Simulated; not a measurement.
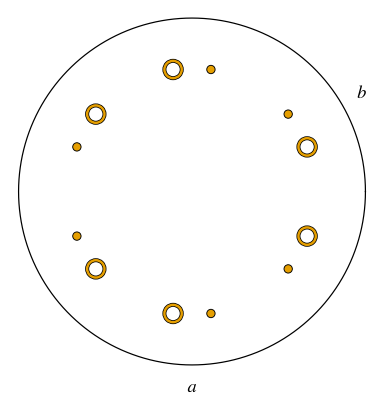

Stereographic projection: filled dots lie in the upper hemisphere, open rings in the lower. The c axis points at the viewer. The poles are all faces of one general form. Computed from the symmetry operations of a computed or model structure of composition PtSe2.

Question: Identify the point group and its elements.

Answer: -3m (D3d), order 12, trigonal system: one threefold axis, three twofold axes, three mirror planes, an inversion centre.

Question: Can such a crystal be piezoelectric, pyroelectric or chiral?

Answer: It is centrosymmetric, so neither piezoelectric nor pyroelectric; it is not chiral.

The PBE-D4 relaxation behind this (3 atoms in its input) needed 9.1 s of wall time on 2 threads (processor not recorded). The program was a development build.
